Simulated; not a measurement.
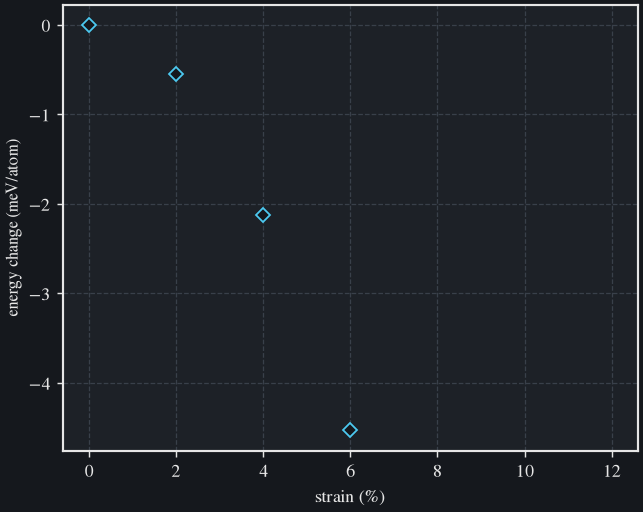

The figure shows the energy change against strain for Ti₃C₂, space group P6_3/mmc (No. 194).

Structure:
```yaml
crystal:
  lattice:
    - [3.07244, 0.00000, 0.00000]
    - [-1.53622, 2.66081, 0.00000]
    - [0.00000, 0.00000, 15.15278]
  atoms:
    - { symbol: Ti, position: [0.33333, 0.66667, 0.84444] }
    - { symbol: Ti, position: [0.66667, 0.33333, 0.34444] }
    - { symbol: Ti, position: [0.66667, 0.33333, 0.15556] }
    - { symbol: Ti, position: [0.33333, 0.66667, 0.65556] }
    - { symbol: Ti, position: [0.00000, 0.00000, 0.00000] }
    - { symbol: Ti, position: [0.00000, 0.00000, 0.50000] }
    - { symbol: C, position: [0.66667, 0.33333, 0.91437] }
    - { symbol: C, position: [0.33333, 0.66667, 0.41437] }
    - { symbol: C, position: [0.66667, 0.33333, 0.58563] }
    - { symbol: C, position: [0.33333, 0.66667, 0.08563] }
```

Calculation: energy, stress and cell of a relaxed crystal along a series of strains, atoms and what the cell freedom names relaxed within the symmetry; plane waves with PAW datasets, Γ-centred k mesh; energies extrapolated to zero smearing. Level: PBE, no spin polarisation.

- wave cutoff: 420 eV
- k mesh: 12×12×4
- occupations: Gaussian
- smearing width: 0.1 eV
- strain kind: shear ca
- cell freedom: cell held, c moved along a by strain times its height

The points at strain 8 % and 12 % are left out of the plot. What values does the calculation give there?

```
strain (%)  energy change (meV/atom)
         8                     -7.41
        12                    -13.32
```

Caveats: given cell is unstable to this strain.

Wall times with 10 atoms in the input: PBE single point, 21 s; PBE relaxation (5 runs), 5 to 6.2 min each. They ran on 2 threads of Intel Xeon at 2.5 GHz (Skylake/Cascade Lake). Launch command: `dft run input.yaml --threads 2 --pin off --max-ram 5120MiB --backend cpu --events-out ev --progress --plain --runs-dir out`. The times give a sense of scale, and aren't a controlled comparison. The hosts were shared, and the program was a development build.
